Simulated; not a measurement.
**Run report: Al$_{3}$Ni$_{2}$, geometry relaxation**

The run: geometry relaxation of Al$_{3}$Ni$_{2}$ (P-3m1, 5 atoms in the cell). Method and program: DFT r2SCAN, scalar-relativistic, plane waves, PAW, no spin polarisation.

The structure was made by swapping elements on the sites of another compound; it need not be a known phase. It belongs to a series of runs on one base structure; here: Ga -> Al, Pt -> Ni on all its sites, cell and atoms relaxed. Figures and captions count atoms from 1; the log counts them from 0 in places.

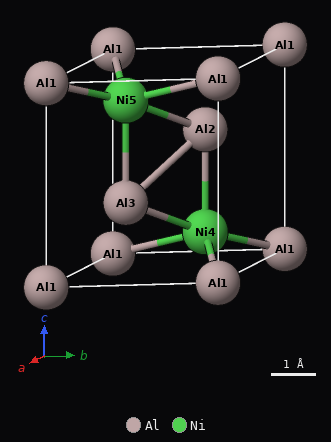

Fig. 1: The starting structure (ball-and-stick view of the cell of the calculation, seen slightly off an axis; atoms are numbered from 1 in the order of the input). An atom can appear more than once, as a periodic image.

Input file:
```yaml
crystal:
  lattice:
    - [4.0171733815, 0.0, 0.0]
    - [-2.0085866908, 3.4789741998, 0.0]
    - [0.0, 0.0, 4.8433569654]
  atoms:
    - { symbol: Al, position: [0.0, 0.0, 0.0] }
    - { symbol: Al, position: [0.3333333333, 0.6666666667, 0.6481120198] }
    - { symbol: Al, position: [0.6666666667, 0.3333333333, 0.3518879802] }
    - { symbol: Ni, position: [0.3333333333, 0.6666666667, 0.1465191005] }
    - { symbol: Ni, position: [0.6666666667, 0.3333333333, 0.8534808995] }
basis:
  ecutwfc: 500
kpoints:
  mp_grid: { grid: [12, 12, 8] }
hamiltonian:
  xc: r2scan
scf:
  occupations: { method: gaussian, width: 0.1 }
output:
  forces: true
  stress: true
  eigenvalues: true
relax:
  adjacent_minimum: "off"
  f_tol: 0.01
  max_steps: 60
  cell: { stress_tol: 0.1 }
```

Machine: 1 thread of Arm Neoverse V1, 24 GiB of memory available, shared host.

Command:
```bash
dft run input.yaml --threads 1 --pin off --max-ram 2560MiB --backend cpu --events-out ev --progress --plain --runs-dir out
```

Output:
```
Engine: dft, aarch64-unknown-linux-gnu
Pseudopotentials: kind: paw
Pseudopotential: Al, paw, valence charge 3, recommended cutoff 500 eV (meta_gga), Al.paw
Pseudopotential: Ni, paw, valence charge 18, recommended cutoff 500 eV (meta_gga), Ni.paw
Functional definition: r2SCAN
  parameter k0 = 0.174
  parameter k1 = 0.065
  parameter a1 = 4.9479
  exchange = r2scan_x(k0 = k0, k1 = k1, a1 = a1)
  correlation = r2scan_c
Crystal: 5 atoms, lattice volume = 67.689 Å³
Basis set: ecut = 500 eV, 1751 PW (Γ), exchange–correlation on 120×120×144 points (64 copies of the dense FFT grid, shifted against one another)
Bands: 28, of which v1, the nominal top of the filled ones, is band 23 counted from 1 (22 counted from 0)
Symmetry: 12 space group operations
Space group: P-3m1 (ITA 164), of the structure as read, at distance tolerance 4.1e-5 Å
k-points: 131 of 1152
Non-local potential: Al, projectors of the file, l = 0: 2, l = 1: 2, l = 2: 1
Non-local potential: Ni, projectors of the file, l = 0: 3, l = 1: 2, l = 2: 3, l = 3: 1
PAW form: soft (Blöchl's): semilocal exchange-correlation on the pseudo side does not see the compensation charge
PAW frozen core: Al, regenerated for the run's functional (the file was generated under x = pbe(κ = 0.804, μ = 0.2195149727645171), c = pbe(β = 0.06672455060314922))
PAW frozen core: Ni, regenerated for the run's functional (the file was generated under x = pbe(κ = 0.804, μ = 0.2195149727645171), c = pbe(β = 0.06672455060314922))
PAW one-centre angular grid: Al, 302 points (default); XC on 160 Gauss nodes
PAW one-centre angular grid: Ni, 590 points (default); XC on 160 Gauss nodes
Initial density: superposition of atomic densities (neutral atoms: chi_scale 0, normalization atom), corrected by the library's trained network
Initial wavefunctions: pseudopotential atomic-orbital guess
Functional: x = r2scan, c = r2scan; τ floored in thin density (d = 2e-4 eV/Å³)
SCF iter   1: F=—  HF=-13314.935054 eV  |F-HF|=—  |Δ(HF+E_count)|=         —  Δρ=2.68e-2  dr2=4.42e-1  dr2_τ=1.27e-1  ethr=1.77e-3  ⟨swp⟩=6.2  Hψ=16843  notcnv=0
preconditioner: auto → Kerker (q_TF=auto, 2.549 Å⁻¹)  [metal: Δε(μ)=0.014 eV  Ē_g=7.227 eV  σ=0.100 eV  W_gap=0.08  n_scr=20 (ndim 8)  ℏωp=24.3 eV  f_vac=0.000  D(μ)=1.17/eV (n_scr^D=2)]
SCF iter   2: F=—  HF=-13315.080404 eV  |F-HF|=—  |Δ(HF+E_count)|=   1.45e-1  Δρ=3.07e-2  dr2=3.60e-1  dr2_τ=2.37e-3  ethr=9.83e-4  ⟨swp⟩=3.0  Hψ=7308  notcnv=0  defer=157
SCF iter   3: F=—  HF=-13315.027174 eV  |F-HF|=—  |Δ(HF+E_count)|=   5.32e-2  Δρ=3.53e-3  dr2=1.65e-2  dr2_τ=4.66e-5  ethr=7.99e-4  ⟨swp⟩=2.2  Hψ=5408  notcnv=0  defer=157
SCF iter   4: F=—  HF=-13315.023113 eV  |F-HF|=—  |Δ(HF+E_count)|=   4.06e-3  Δρ=2.86e-3  dr2=3.17e-3  dr2_τ=2.19e-5  ethr=3.67e-5  ⟨swp⟩=2.3  Hψ=7156  notcnv=0  defer=157
SCF iter   5: F=—  HF=-13315.023110 eV  |F-HF|=—  |Δ(HF+E_count)|=   3.18e-6  Δρ=7.48e-4  dr2=3.40e-4  dr2_τ=2.24e-5  ethr=7.04e-6  ⟨swp⟩=2.8  Hψ=6170  notcnv=0  defer=157
SCF iter   6: F=—  HF=-13315.023130 eV  |F-HF|=—  |Δ(HF+E_count)|=   1.97e-5  Δρ=9.92e-4  dr2=3.83e-4  dr2_τ=2.32e-6  ethr=7.55e-7  ⟨swp⟩=2.0  Hψ=5237  notcnv=0  defer=157
SCF iter   7: F=—  HF=-13315.023170 eV  |F-HF|=—  |Δ(HF+E_count)|=   4.01e-5  Δρ=2.24e-4  dr2=1.96e-5  dr2_τ=2.67e-7  ethr=7.55e-7  ⟨swp⟩=2.0  Hψ=5384  notcnv=0  defer=157
SCF iter   8: F=—  HF=-13315.023175 eV  |F-HF|=—  |Δ(HF+E_count)|=   5.34e-6  Δρ=2.70e-5  dr2=7.64e-7  dr2_τ=9.33e-9  ethr=4.35e-8  ⟨swp⟩=2.7  Hψ=6106  notcnv=0  defer=157
SCF iter   9: F=—  HF=-13315.023175 eV  |F-HF|=—  |Δ(HF+E_count)|=   6.84e-8  Δρ=2.26e-5  dr2=2.89e-7  dr2_τ=1.47e-9  ethr=1.70e-9  ⟨swp⟩=2.0  Hψ=5617  notcnv=0  defer=157
SCF iter  10: F=-13315.023175 eV  HF=-13315.023175 eV  |F-HF|=5.59e-8  |Δ(HF+E_count)|=   2.39e-8  Δρ=1.10e-5  dr2=6.54e-8  dr2_τ=2.28e-10  ethr=2.22e-10  ⟨swp⟩=8.5  Hψ=17221  notcnv=0
SCF 1 converged in 10 iterations: F = -13315.023175 eV  dr2 = 6.54e-8
  greatest PAW one-centre occupation: 1.001 electrons in one spin orbital (limit 2), on the Ni atom at site 4 (counted from 0), in its partial waves of l = 1
relax step   1: F+E_penalty+E_count = -13315.02317510 eV  Δ(F+E_penalty+E_count) = +0.000e0 eV  max|allowed force component| = 4.164e-2 eV/Å  Δτ_max = 0.0000 Å  P = -0.199 GPa  Ω = 67.689 Å³  (10 SCF iters, dr2 threshold 1.00e-7 eV, accepted)
Crystal: 5 atoms, lattice volume = 67.620 Å³
Initial density: handed on by an earlier stage of this run
Initial wavefunctions: those handed on with the density
iter 1 solved again at ethr=2.31e-7 eV; its pass at ethr=3.10e-3 eV (dr2=1.04e-4 eV) is discarded
SCF iter   1: F=—  HF=-13315.024229 eV  |F-HF|=—  |Δ(HF+E_count)|=         —  Δρ=3.41e-4  dr2=1.01e-4  dr2_τ=3.91e-4  ethr=2.31e-7  ⟨swp⟩=2.9  Hψ=18236  notcnv=0
preconditioner: auto → Kerker (q_TF=auto, 2.549 Å⁻¹)  [metal: Δε(μ)=0.019 eV  Ē_g=7.108 eV  σ=0.100 eV  W_gap=0.11  n_scr=20 (ndim 8)  ℏωp=24.3 eV  f_vac=0.000  D(μ)=1.13/eV (n_scr^D=2)]
SCF iter   2: F=—  HF=-13315.024549 eV  |F-HF|=—  |Δ(HF+E_count)|=   3.20e-4  Δρ=2.49e-4  dr2=4.71e-5  dr2_τ=3.52e-7  ethr=2.24e-7  ⟨swp⟩=2.0  Hψ=6601  notcnv=0
SCF iter   3: F=—  HF=-13315.024550 eV  |F-HF|=—  |Δ(HF+E_count)|=   4.89e-7  Δρ=3.46e-4  dr2=5.45e-5  dr2_τ=2.07e-7  ethr=1.05e-7  ⟨swp⟩=2.1  Hψ=5213  notcnv=0
SCF iter   4: F=—  HF=-13315.024542 eV  |F-HF|=—  |Δ(HF+E_count)|=   7.76e-6  Δρ=4.16e-5  dr2=2.89e-6  dr2_τ=6.48e-8  ethr=1.05e-7  ⟨swp⟩=2.0  Hψ=4725  notcnv=0
SCF iter   5: F=-13315.024542 eV  HF=-13315.024542 eV  |F-HF|=1.56e-7  |Δ(HF+E_count)|=   4.24e-7  Δρ=2.16e-5  dr2=2.87e-7  dr2_τ=3.36e-9  ethr=1.11e-9  ⟨swp⟩=4.1  Hψ=16219  notcnv=0
SCF 2 converged in 5 iterations: F = -13315.024542 eV  dr2 = 2.87e-7
relax step   2: F+E_penalty+E_count = -13315.02454152 eV  Δ(F+E_penalty+E_count) = -1.366e-3 eV  max|allowed force component| = 2.123e-2 eV/Å  Δτ_max = 0.0013 Å  P = -0.070 GPa  Ω = 67.620 Å³  energy of the carried Pulay correction = +2.794e-5 eV  (5 SCF iters, dr2 threshold 5.00e-7 eV, accepted)
Crystal: 5 atoms, lattice volume = 67.581 Å³
iter 1 solved again at ethr=1.50e-7 eV; its pass at ethr=3.10e-3 eV (dr2=6.73e-5 eV) is discarded
SCF iter   1: F=—  HF=-13315.024765 eV  |F-HF|=—  |Δ(HF+E_count)|=         —  Δρ=2.38e-4  dr2=6.72e-5  dr2_τ=1.33e-4  ethr=1.50e-7  ⟨swp⟩=2.6  Hψ=17789  notcnv=0
preconditioner: auto → Kerker (q_TF=auto, 2.550 Å⁻¹)  [metal: Δε(μ)=0.017 eV  Ē_g=7.115 eV  σ=0.100 eV  W_gap=0.09  n_scr=20 (ndim 8)  ℏωp=24.3 eV  f_vac=0.000  D(μ)=1.14/eV (n_scr^D=2)]
SCF iter   2: F=—  HF=-13315.024870 eV  |F-HF|=—  |Δ(HF+E_count)|=   1.05e-4  Δρ=1.34e-4  dr2=2.54e-5  dr2_τ=1.61e-7  ethr=1.49e-7  ⟨swp⟩=2.0  Hψ=6446  notcnv=0
SCF iter   3: F=—  HF=-13315.024871 eV  |F-HF|=—  |Δ(HF+E_count)|=   1.67e-6  Δρ=3.46e-4  dr2=5.25e-5  dr2_τ=1.66e-7  ethr=5.65e-8  ⟨swp⟩=2.0  Hψ=5312  notcnv=0  recentre
SCF iter   4: F=—  HF=-13315.024865 eV  |F-HF|=—  |Δ(HF+E_count)|=   6.72e-6  Δρ=3.53e-5  dr2=2.04e-6  dr2_τ=2.65e-8  ethr=5.65e-8  ⟨swp⟩=2.0  Hψ=5067  notcnv=0
SCF iter   5: F=-13315.024864 eV  HF=-13315.024864 eV  |F-HF|=1.76e-8  |Δ(HF+E_count)|=   3.34e-7  Δρ=1.42e-5  dr2=1.02e-7  dr2_τ=2.23e-9  ethr=8.34e-10  ⟨swp⟩=4.0  Hψ=15937  notcnv=0
SCF 3 converged in 5 iterations: F = -13315.024864 eV  dr2 = 1.02e-7
relax step   3: F+E_penalty+E_count = -13315.02486440 eV  Δ(F+E_penalty+E_count) = -3.229e-4 eV  max|allowed force component| = 2.027e-3 eV/Å  Δτ_max = 0.0015 Å  P = +0.009 GPa  Ω = 67.581 Å³  energy of the carried Pulay correction = +4.338e-5 eV  (5 SCF iters, dr2 threshold 3.75e-7 eV, accepted)
Initial wavefunctions: pseudopotential atomic-orbital guess (no wavefunctions were taken with the density)
iter 1 solved again at ethr=6.76e-7 eV; its pass at ethr=3.10e-3 eV (dr2=3.04e-4 eV) is discarded
SCF iter   1: F=—  HF=-13315.024819 eV  |F-HF|=—  |Δ(HF+E_count)|=         —  Δρ=4.10e-5  dr2=1.37e-7  dr2_τ=4.18e-8  ethr=6.76e-7  ⟨swp⟩=3.0  Hψ=26189  notcnv=0
eigensolver tolerance schedule: the retry pair's looser diagonalisation over-reported the residual by 2223.92 of it (diagonalisation noise at 0.94 of the residual, at the tolerance the schedule requests for it); recorded, not acted on — ethr = c·dr2/N_el stays at c = 1.0e-1
preconditioner: auto → Kerker (q_TF=auto, 2.550 Å⁻¹)  [metal: Δε(μ)=0.017 eV  Ē_g=7.115 eV  σ=0.100 eV  W_gap=0.10  n_scr=20 (ndim 8)  ℏωp=24.3 eV  f_vac=0.000  D(μ)=1.15/eV (n_scr^D=2)]
SCF iter   2: F=—  HF=-13315.024824 eV  |F-HF|=—  |Δ(HF+E_count)|=   5.40e-6  Δρ=2.25e-5  dr2=8.47e-8  dr2_τ=3.36e-8  ethr=3.04e-10  ⟨swp⟩=2.9  Hψ=7906  notcnv=0
SCF iter   3: F=—  HF=-13315.024826 eV  |F-HF|=—  |Δ(HF+E_count)|=   1.66e-6  Δρ=3.30e-5  dr2=4.83e-7  dr2_τ=1.45e-9  ethr=1.88e-10  ⟨swp⟩=2.0  Hψ=6254  notcnv=0  recentre
SCF iter   4: F=—  HF=-13315.024826 eV  |F-HF|=—  |Δ(HF+E_count)|=   7.00e-8  Δρ=3.40e-6  dr2=7.67e-9  dr2_τ=3.67e-10  ethr=1.88e-10  ⟨swp⟩=2.9  Hψ=6703  notcnv=0
SCF iter   5: F=—  HF=-13315.024826 eV  |F-HF|=—  |Δ(HF+E_count)|=   1.23e-8  Δρ=1.24e-6  dr2=5.93e-10  dr2_τ=2.00e-10  ethr=1.70e-11  ⟨swp⟩=2.0  Hψ=5553  notcnv=0
SCF iter   6: F=-13315.024826 eV  HF=-13315.024826 eV  |F-HF|=3.64e-12  |Δ(HF+E_count)|=   1.32e-9  Δρ=4.07e-7  dr2=1.01e-10  dr2_τ=1.15e-11  ethr=1.00e-12  ⟨swp⟩=5.2  Hψ=16165  notcnv=0
SCF 4 converged in 6 iterations: F = -13315.024826 eV  dr2 = 1.01e-10
relax step   4: F+E_penalty+E_count = -13315.02482584 eV  Δ(F+E_penalty+E_count) = +3.856e-5 eV  max|allowed force component| = 1.945e-3 eV/Å  Δτ_max = 0.0000 Å  P = +0.009 GPa  Ω = 67.581 Å³  stress off target by 1.65e-2 GPa  SCF on the basis re-selected at this cell (its energy is not comparable with the rows above)  (6 SCF iters)
```

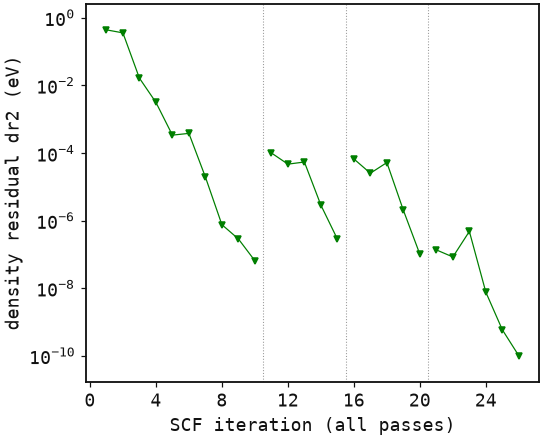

Fig. 2: Convergence of the self-consistent field: density residual dr2 against the SCF iteration. The dotted lines part the SCF passes of the relaxation: geometry steps, rejected trials and re-solves on a re-selected basis. The passes take 10, 5, 5 and 6 iterations.

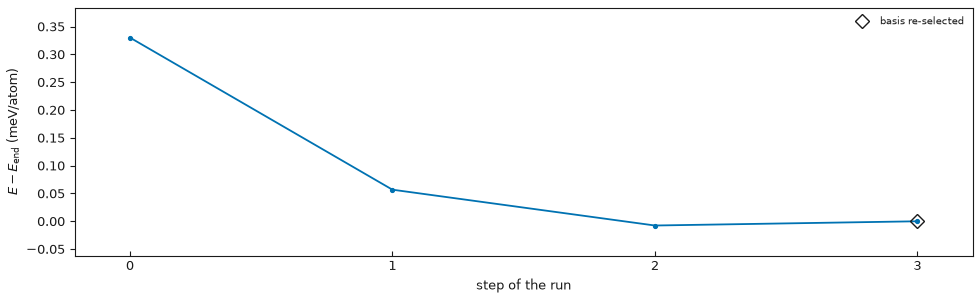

Fig. 3: Progress of the relaxation, step by step (the first geometry is step 0 here and step 1 in the log). The atoms keep their places relative to the cell (all moves are under 0.005 Å). After 2 geometry steps the energy has fallen by 0.3 meV per atom. The largest force component goes from 0.042 to 0.0019 eV/Å. The pressure goes from −0.20 to 0.01 GPa. A last SCF at the same geometry on a re-selected plane-wave basis shifts the energy by +0.0 meV per atom.

```
basis re-selected at this cell: Δ(F+E_penalty+E_count) = +3.856e-5 eV, ΔP = -0.000 GPa vs the last step (what re-selecting the basis moved, of the pressure what is left beyond the Pulay correction that the steps carried, after the strain that the cell walked since its last selection, with what the two solves' SCF thresholds leave and, on support functions, any second-order correction that the steps lacked; it is no measure of the basis error at this ecutwfc). This SCF's stress stands 1.65e-2 GPa from its target on what of the cell is left free (relax.cell.stress_tol is 1.00e-1 GPa) and its largest allowed force component is 1.94e-3 eV/Å (relax.f_tol is 1.00e-2 eV/Å): within both
SCF converged after 6 iterations
Free energy (F): -13315.024826 eV
Harris-Foulkes:  -13315.024826 eV  (|F-HF|=3.64e-12)
Internal energy: -13315.019094 eV  (E = F + TS)
E sigma→0 (E₀):  -13315.021960 eV
Entropy (-TS):   -0.005732 eV (-1.146 meV/atom)
Fermi energy:    11.252179 eV
--- Per-component energies (eV) ---
  E_band       = -809.759588
  E_kinetic    = 644.702032
  E_local      = -10254.719191  (includes V_loc(G=0)·N_el)
  E_nonlocal   = 1306.769190
  E_hartree    = 4469.941299
  E_xc         = -271.883600
  E_vxc        = -334.519792  (∫ρ·V_xc dr)
  E_paw        = -4709.139493  (= ΣΔE_a)
  E_vpaw       = -1134.124324  (= ΣTr[D̂ρ^β])
  E_aug_tail   = 0.000465  (compensation charges beyond the density's cutoff)
  E_vtau       = 22.250431  (kinetic-family band-sum trace: ∫τ·v_τ [+ j·A + Jᵃ·Aᵃ] dr)
  E_ewald      = -4499.909334
  E_core_change = -0.780461  (= ΣΔE_core)
  E_smearing   = -0.005732  (= −TS)
  E_closure    = -0.000000  (closes the sum)
  Σ components = -13315.024826   (vs F -13315.024826, Δ=0.00e0)
--- Forces (eV/Å), atoms counted from 1 ---
  atom   1  Al     0.00000000    -0.00000000     0.00000000
  atom   2  Al     0.00000000     0.00000000     0.00194478
  atom   3  Al    -0.00000000    -0.00000000    -0.00194478
  atom   4  Ni    -0.00000000    -0.00000000    -0.00009694
  atom   5  Ni     0.00000000     0.00000000     0.00009694
  max |Σ_I F_I| component: 4.63e-18 eV/Å
--- Stress (GPa, compression-positive) ---
        0.005213       0.000000       0.000000
        0.000000       0.005213      -0.000000
        0.000000      -0.000000       0.016488
  P = ⅓ Tr σ = 0.0090 GPa (0.090 kbar)
--- Band table (eV; the first three rows and the last of 131) ---
  k-point 0: bands = ["-95.7620", "-95.7566", "-54.7160", "-54.7010", "-54.6803", "-54.6803", "-54.6584", "-54.6584", "0.1377", "5.7752", "6.2168", "7.5225", "7.5225", "8.1783", "8.1783", "9.0656", "9.0656", "9.4394", "9.5476", "9.5476", "9.9356", "12.5316", "12.5316", "14.5472", "14.5472", "16.2314", "16.4146", "18.6664"]
  k-point 1: bands = ["-95.7620", "-95.7566", "-54.7160", "-54.7010", "-54.6803", "-54.6803", "-54.6584", "-54.6584", "0.2387", "4.9149", "6.8143", "7.5083", "7.5083", "8.1629", "8.1629", "9.0960", "9.0960", "9.2929", "9.5548", "9.5548", "10.5362", "12.6414", "12.6414", "14.5862", "14.5862", "16.2278", "16.4538", "17.7369"]
  k-point 2: bands = ["-95.7620", "-95.7566", "-54.7160", "-54.7011", "-54.6803", "-54.6803", "-54.6584", "-54.6584", "0.5359", "3.8274", "7.2497", "7.4756", "7.4756", "8.1257", "8.1257", "9.1828", "9.1828", "9.2007", "9.5552", "9.5552", "11.8298", "12.9673", "12.9673", "14.6818", "14.6818", "16.1949", "16.5877", "16.6295"]
  k-point 130: bands = ["-95.7593", "-95.7593", "-54.7122", "-54.7122", "-54.6839", "-54.6660", "-54.6660", "-54.6553", "5.1865", "5.3564", "5.3564", "5.7851", "5.7851", "6.6586", "8.4714", "8.4714", "8.6146", "9.2420", "9.3803", "9.3803", "9.5587", "9.8520", "9.8520", "11.2052", "17.5376", "18.3348", "18.3348", "19.6085"]
--- Relaxed structure (3 steps of the walk, 3 accepted, 1 SCFs on fresh bases) ---
  F+E_penalty+E_count = -13315.02482584 eV   max|allowed force component| = 1.945e-3 eV/Å   (the final SCF, on the basis selected at the relaxed cell)
  cell:  # Å, volume = 67.5813 Å³
    - [4.006621397338086, 2.879184557782367e-11, 7.784233779148949e-20]
    - [-2.0033106986939773, 3.469835913426692, -1.5568467558491347e-19]
    - [9.385161981944728e-20, -1.6255577389991784e-19, 4.861151142824242]
  atoms:
    - { symbol: Al, position: [-3.5415048392278e-35, 5.478247508581248e-36, 1.566974158959546e-20] }
    - { symbol: Al, position: [0.33333333333333337, 0.6666666666666667, 0.6483783050854733] }
    - { symbol: Al, position: [0.6666666666666669, 0.33333333333333337, 0.3516216949145267] }
    - { symbol: Ni, position: [0.33333333333333337, 0.6666666666666667, 0.14614389555731805] }
    - { symbol: Ni, position: [0.6666666666666669, 0.33333333333333337, 0.8538561044426817] }
```

Trajectory as extended XYZ (Å, eV, eV/Å), 4 frames, from step=1 to step=4:
```
5
Lattice="4.0172 0.0000 0.0000 -2.0086 3.4790 0.0000 0.0000 0.0000 4.8434" Properties=species:S:1:pos:R:3:forces:R:3 step=1 energy=-13315.02318 pressure_GPa=-0.20
Al    0.0000    0.0000    0.0000    0.0000   0.0000   0.0000
Al    0.0000    2.3193    3.1390    0.0000   0.0000   0.0187
Al    2.0086    1.1597    1.7043    0.0000   0.0000  -0.0187
Ni    0.0000    2.3193    0.7096    0.0000   0.0000  -0.0416
Ni    2.0086    1.1597    4.1337    0.0000   0.0000   0.0416
5
Lattice="4.0109 0.0000 0.0000 -2.0055 3.4735 0.0000 0.0000 0.0000 4.8535" Properties=species:S:1:pos:R:3:forces:R:3 step=2 energy=-13315.02454 pressure_GPa=-0.07
Al    0.0000    0.0000    0.0000    0.0000   0.0000   0.0000
Al    0.0000    2.3157    3.1454    0.0000   0.0000   0.0212
Al    2.0055    1.1579    1.7081    0.0000   0.0000  -0.0212
Ni    0.0000    2.3157    0.7098    0.0000   0.0000  -0.0171
Ni    2.0055    1.1579    4.1437    0.0000   0.0000   0.0171
5
Lattice="4.0066 0.0000 0.0000 -2.0033 3.4698 0.0000 0.0000 0.0000 4.8612" Properties=species:S:1:pos:R:3:forces:R:3 step=3 energy=-13315.02486 pressure_GPa=0.01
Al    0.0000    0.0000    0.0000    0.0000   0.0000   0.0000
Al    0.0000    2.3132    3.1519    0.0000   0.0000   0.0020
Al    2.0033    1.1566    1.7093    0.0000   0.0000  -0.0020
Ni    0.0000    2.3132    0.7104    0.0000   0.0000  -0.0002
Ni    2.0033    1.1566    4.1507    0.0000   0.0000   0.0002
5
Lattice="4.0066 0.0000 0.0000 -2.0033 3.4698 0.0000 0.0000 0.0000 4.8612" Properties=species:S:1:pos:R:3:forces:R:3 step=4 energy=-13315.02483 pressure_GPa=0.01
Al    0.0000    0.0000    0.0000    0.0000   0.0000   0.0000
Al    0.0000    2.3132    3.1519    0.0000   0.0000   0.0019
Al    2.0033    1.1566    1.7093    0.0000   0.0000  -0.0019
Ni    0.0000    2.3132    0.7104    0.0000   0.0000  -0.0001
Ni    2.0033    1.1566    4.1507    0.0000   0.0000   0.0001
```

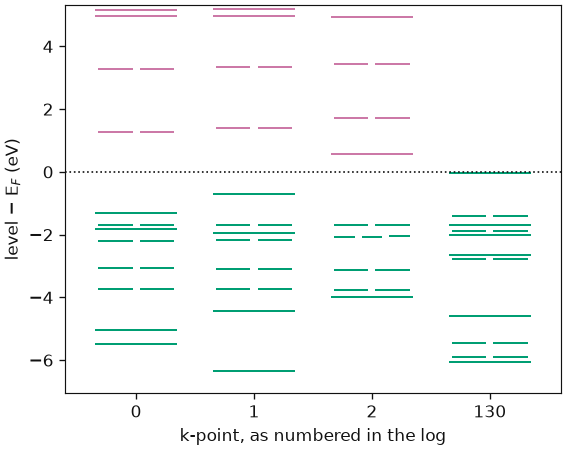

Fig. 4: Kohn–Sham levels near the Fermi level (dotted) at the few k-points that the log prints; levels within 0.02 eV of each other stand side by side. The system is metallic on the full mesh.

Key numbers:

```csv
quantity,value
outcome,converged
space group (tolerance 0.01 Å),P-3m1 (164)
electrons treated,45
free energy,−13315.0248 eV
Fermi energy,11.252 eV
gap on the k-point mesh,none (metallic)
pressure,0.01 GPa
final volume,67.58 Å³
largest force (length of the vector) at the end,0.002 eV/Å
final cell,"a = 4.007 Å, b = 4.007 Å, c = 4.861 Å, α = 90.00°, β = 90.00°, γ = 120.00°"
wall time,2.5 min
peak memory,0.66 GiB
```

Remarks:

The run has no spin polarisation, so a magnetic state may lie lower.
